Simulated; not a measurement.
**Run report: ZrO2, single-point calculation**

- system: ZrO2 (P2₁/c, 12 atoms in the cell)
- method: DFT PBE, scalar-relativistic, plane waves, PAW, no spin polarisation

The structure derives from a Materials Project entry.

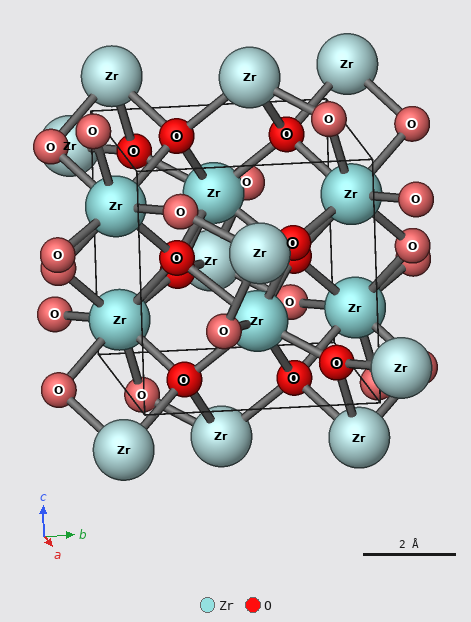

Figure 1. The input geometry (ball-and-stick view of the cell of the calculation, seen slightly off an axis; neighbours outside the cell are drawn fainter). Near neighbours in the crystal (not all of them lie inside the picture): Zr has 7 O at 2.06 to 2.26 Å; O has 3 Zr at 2.06 to 2.16 Å; O has 4 Zr at 2.16 to 2.26 Å.

Input
```yaml
crystal:
  lattice:
    - [5.1539878368, 0.0, 0.0]
    - [0.0, 5.22810872, 0.0]
    - [-0.8738660202, 0.0, 5.2575678148]
  atoms:
    - { symbol: Zr, position: [0.72369083, 0.95785343, 0.79040241] }
    - { symbol: Zr, position: [0.72369083, 0.54214657, 0.29040241] }
    - { symbol: Zr, position: [0.27630917, 0.45785343, 0.70959759] }
    - { symbol: Zr, position: [0.27630917, 0.04214657, 0.20959759] }
    - { symbol: O, position: [0.0692086, 0.16628806, 0.84382813] }
    - { symbol: O, position: [0.0692086, 0.33371194, 0.34382813] }
    - { symbol: O, position: [0.55069697, 0.25742044, 0.02139567] }
    - { symbol: O, position: [0.44930303, 0.75742044, 0.47860433] }
    - { symbol: O, position: [0.55069697, 0.24257956, 0.52139567] }
    - { symbol: O, position: [0.44930303, 0.74257956, 0.97860433] }
    - { symbol: O, position: [0.9307914, 0.66628806, 0.65617187] }
    - { symbol: O, position: [0.9307914, 0.83371194, 0.15617187] }
basis:
  ecutwfc: 420
kpoints:
  mp_grid: { grid: [4, 4, 4] }
hamiltonian:
  xc: pbe
scf:
  occupations: { method: gaussian, width: 0.1 }
output:
  forces: true
  stress: true
  eigenvalues: true
```

Machine: 8 threads of Arm Neoverse V1, 24 GiB of memory available, shared host.

Launched with:
```bash
dft run input.yaml --threads 8 --pin off --max-ram 16384MiB --backend cpu --events-out ev --progress --plain --runs-dir out
```

What the program printed
```
Engine: dft, aarch64-unknown-linux-gnu
Pseudopotentials: kind: paw
Pseudopotential: Zr, paw, valence charge 12, recommended cutoff 420 eV (normal), Zr.paw
Pseudopotential: O, paw, valence charge 6, recommended cutoff 420 eV (normal), O.paw
Functional definition: PBE
  parameter kappa = 0.804
  parameter beta = 0.06672455060314922
  exchange = pbe_x(kappa = kappa, mu = beta*pi^2/3)
  correlation = pbe_c(beta = beta)
Crystal: 12 atoms, lattice volume = 141.668 Å³
Basis set: ecut = 420 eV, 2769 PW (Γ), exchange–correlation on 72×72×72 points (8 copies of the dense FFT grid, shifted against one another)
Bands: 60, of which v1, the nominal top of the filled ones, is band 48 counted from 1 (47 counted from 0)
Symmetry: 4 space group operations
Space group: P21/c (ITA 14), of the structure as read, at distance tolerance 5.2e-5 Å
k-points: 30 of 64
Non-local potential: Zr, projectors of the file, l = 0: 3, l = 1: 2, l = 2: 2, l = 3: 2
Non-local potential: O, projectors of the file, l = 0: 2, l = 1: 2, l = 2: 1
PAW form: soft (Blöchl's): semilocal exchange-correlation on the pseudo side does not see the compensation charge
PAW one-centre angular grid: Zr, 590 points (default); XC on 64 Gauss nodes
PAW one-centre angular grid: O, 110 points (default); XC on 64 Gauss nodes
Initial density: superposition of atomic densities (neutral atoms: chi_scale 0, normalization atom), corrected by the library's trained network
Initial wavefunctions: pseudopotential atomic-orbital guess
Functional: x = pbe(κ = 0.804, μ = 0.2195149727645171), c = pbe(β = 0.06672455060314922)
SCF iter   1: F=—  HF=-21296.107205 eV  |F-HF|=—  |Δ(HF+E_count)|=         —  Δρ=3.47e-3  dr2=5.65e-3  ethr=1.77e-3  ⟨swp⟩=4.8  Hψ=6834  notcnv=0
preconditioner: auto → Resta (q_TF=auto, 2.557 Å⁻¹)  ε∞=4.1  [insulator: Δε(μ)=3.654 eV  Ē_g=16.681 eV  σ=0.100 eV  W_gap=1.00  n_scr=34 (ndim 8)  ℏωp=29.3 eV  f_vac=0.028  D(μ)=0.00/eV (n_scr^D=0)  ε∞_Penn≈4.1]
SCF iter   2: F=—  HF=-21296.107790 eV  |F-HF|=—  |Δ(HF+E_count)|=   5.85e-4  Δρ=1.80e-3  dr2=1.14e-3  ethr=5.89e-6  ⟨swp⟩=2.0  Hψ=3504  notcnv=0
SCF iter   3: F=—  HF=-21296.108747 eV  |F-HF|=—  |Δ(HF+E_count)|=   9.57e-4  Δρ=7.40e-4  dr2=3.10e-4  ethr=1.19e-6  ⟨swp⟩=2.0  Hψ=2512  notcnv=0
automatic band count: iteration 3 solves 57 bands in place of 60: the levels show a gap, and the empty bands left out lie too high to hold charge; the band table lists the bands solved (type scf.n_extra_bands for more)
SCF iter   4: F=—  HF=-21296.108997 eV  |F-HF|=—  |Δ(HF+E_count)|=   2.50e-4  Δρ=9.10e-5  dr2=6.62e-6  ethr=3.23e-7  ⟨swp⟩=2.0  Hψ=2570  notcnv=0
SCF iter   5: F=—  HF=-21296.108950 eV  |F-HF|=—  |Δ(HF+E_count)|=   4.72e-5  Δρ=4.81e-5  dr2=2.59e-6  ethr=6.90e-9  ⟨swp⟩=2.0  Hψ=2936  notcnv=0
SCF iter   6: F=—  HF=-21296.108950 eV  |F-HF|=—  |Δ(HF+E_count)|=   7.60e-8  Δρ=1.61e-5  dr2=3.46e-7  ethr=2.69e-9  ⟨swp⟩=2.0  Hψ=2460  notcnv=0
SCF iter   7: F=-21296.108950 eV  HF=-21296.108950 eV  |F-HF|=2.49e-8  |Δ(HF+E_count)|=   1.08e-7  Δρ=4.22e-6  dr2=2.65e-8  ethr=1.04e-10  ⟨swp⟩=8.8  Hψ=6340  notcnv=0
SCF 1 converged in 7 iterations: F = -21296.108950 eV  dr2 = 2.65e-8
  greatest PAW one-centre occupation: 0.995 electrons in one spin orbital (limit 2), on the Zr atom at site 2 (counted from 0), in its partial waves of l = 0
SCF converged after 7 iterations
Free energy (F): -21296.108950 eV
Harris-Foulkes:  -21296.108950 eV  (|F-HF|=2.49e-8)
Internal energy: -21296.108950 eV  (E = F + TS)
E sigma→0 (E₀):  -21296.108950 eV
Fermi energy:    12.231441 eV
--- Per-component energies (eV) ---
  E_band       = -372.181692
  E_kinetic    = 2749.477590
  E_local      = -5101.550518  (includes V_loc(G=0)·N_el)
  E_nonlocal   = 685.667592
  E_hartree    = 1712.183205
  E_xc         = -1246.877746
  E_vxc        = -1529.873660  (∫ρ·V_xc dr)
  E_paw        = -13075.778204  (= ΣΔE_a)
  E_vpaw       = -600.294711  (= ΣTr[D̂ρ^β])
  E_aug_tail   = 0.019913  (compensation charges beyond the density's cutoff)
  E_ewald      = -7019.250783
  E_smearing   = -0.000000  (= −TS)
  E_closure    = 0.000000  (closes the sum)
  Σ components = -21296.108950   (vs F -21296.108950, Δ=0.00e0)
--- Forces (eV/Å), atoms counted from 1 ---
  atom   1  Zr    -0.03314237    -0.02648269    -0.02239697
  atom   2  Zr    -0.03314237     0.02648269    -0.02239697
  atom   3  Zr     0.03314237    -0.02648269     0.02239697
  atom   4  Zr     0.03314237     0.02648269     0.02239697
  atom   5  O     -0.01913836     0.00723713    -0.03064266
  atom   6  O     -0.01913836    -0.00723713    -0.03064266
  atom   7  O      0.02826273     0.00508529     0.01179033
  atom   8  O     -0.02826273     0.00508529    -0.01179033
  atom   9  O      0.02826273    -0.00508529     0.01179033
  atom  10  O     -0.02826273    -0.00508529    -0.01179033
  atom  11  O      0.01913836     0.00723713     0.03064266
  atom  12  O      0.01913836    -0.00723713     0.03064266
  max |Σ_I F_I| component: 6.94e-18 eV/Å
--- Stress (GPa, compression-positive) ---
        3.433799       0.000000       0.019208
        0.000000       3.391703      -0.000000
        0.019207      -0.000000       3.340279
  P = ⅓ Tr σ = 3.3886 GPa (33.886 kbar)
--- Band table (eV; the first three rows and the last of 30) ---
  k-point 0: bands = ["-37.1296", "-37.0689", "-37.0616", "-37.0604", "-15.7599", "-15.6987", "-15.6959", "-15.3682", "-15.2769", "-15.2253", "-15.1653", "-15.1333", "-15.0943", "-15.0701", "-15.0235", "-14.9467", "-7.1618", "-6.1898", "-6.0098", "-5.9349", "-5.4135", "-5.3274", "-5.1187", "-5.0070", "5.4414", "5.4472", "5.9126", "6.0500", "6.0569", "6.4090", "7.1962", "7.3491", "7.6266", "7.8065", "7.8983", "7.9542", "8.5503", "8.6160", "8.6371", "8.6640", "8.8275", "9.2674", "9.3127", "9.5948", "9.7974", "9.9069", "10.2185", "10.4062", "14.4336", "14.7779", "15.0746", "15.3408", "15.3883", "15.8091", "15.9515", "16.2173", "16.2551"]
  k-point 1: bands = ["-37.1204", "-37.0766", "-37.0618", "-37.0617", "-15.7054", "-15.6461", "-15.6082", "-15.4245", "-15.3649", "-15.1799", "-15.1761", "-15.1549", "-15.1020", "-15.0650", "-15.0362", "-15.0333", "-6.9240", "-6.1228", "-5.9967", "-5.9267", "-5.4787", "-5.4040", "-5.2422", "-5.0734", "5.5897", "5.7307", "6.0284", "6.1843", "6.4276", "6.6300", "7.0158", "7.2794", "7.3234", "7.7541", "7.8856", "8.0399", "8.1870", "8.4133", "8.5143", "8.7228", "8.9276", "9.0330", "9.2241", "9.4831", "9.7755", "9.8490", "10.0548", "10.1818", "14.5052", "14.8020", "14.8333", "15.2130", "15.7302", "15.8123", "16.1883", "16.2100", "16.4305"]
  k-point 2: bands = ["-37.0982", "-37.0982", "-37.0620", "-37.0620", "-15.5637", "-15.5637", "-15.5285", "-15.5285", "-15.3665", "-15.3665", "-15.1328", "-15.1328", "-15.1191", "-15.1191", "-15.0567", "-15.0567", "-6.3684", "-6.3684", "-5.9959", "-5.9959", "-5.4434", "-5.4434", "-5.2794", "-5.2794", "5.9421", "5.9421", "6.3733", "6.3733", "6.7239", "6.7239", "7.0305", "7.0305", "7.4055", "7.4055", "7.7064", "7.7064", "8.0845", "8.0845", "8.5884", "8.5884", "8.9113", "8.9113", "9.4099", "9.4099", "9.6695", "9.6695", "9.9584", "9.9584", "14.6609", "14.6609", "14.9326", "14.9326", "15.8642", "15.8642", "16.3325", "16.3325", "16.4796"]
  k-point 29: bands = ["-37.0884", "-37.0884", "-37.0717", "-37.0717", "-15.7231", "-15.7231", "-15.6691", "-15.6691", "-15.1672", "-15.1672", "-15.0961", "-15.0961", "-15.0812", "-15.0812", "-15.0078", "-15.0078", "-6.4760", "-6.4760", "-6.2226", "-6.2226", "-5.2423", "-5.2423", "-5.1304", "-5.1304", "6.1666", "6.1666", "6.4584", "6.4584", "6.6451", "6.6451", "7.0244", "7.0244", "7.7232", "7.7232", "7.8053", "7.8053", "8.2135", "8.2135", "8.3292", "8.3292", "8.9433", "8.9433", "9.2189", "9.2189", "9.4047", "9.4047", "9.7366", "9.7366", "14.5202", "14.5202", "15.0465", "15.0465", "15.4156", "15.4156", "15.7611", "15.7611", "16.5843"]
```

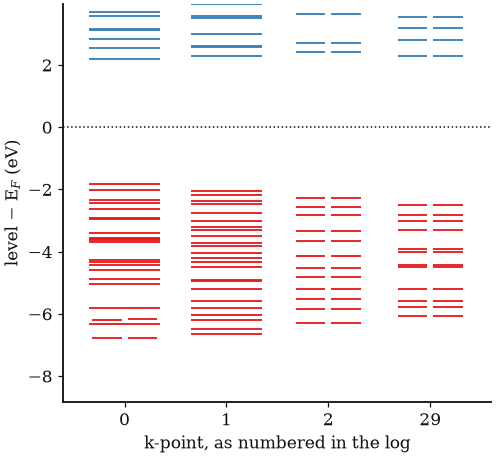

Figure 2. Kohn–Sham levels near the Fermi level (dotted) at the few k-points that the log prints; levels within 0.02 eV of each other stand side by side. Among these points the highest filled and lowest empty levels are 4.03 eV apart; the gap on the full mesh, 3.65 eV, has an edge at a point that isn't printed.

Results in brief

```json
{"quantity": "outcome", "value": "converged"}
{"quantity": "space group (tolerance 0.01 Å)", "value": "P2₁/c (14)"}
{"quantity": "electrons treated", "value": "96"}
{"quantity": "free energy", "value": "−21296.1090 eV"}
{"quantity": "Fermi energy", "value": "12.231 eV"}
{"quantity": "gap on the k-point mesh", "value": "3.65 eV"}
{"quantity": "pressure", "value": "3.39 GPa"}
{"quantity": "largest force (length of the vector)", "value": "0.048 eV/Å"}
{"quantity": "wall time", "value": "2.7 s (CPU time 16 s)"}
{"quantity": "peak memory", "value": "0.79 GiB"}
```
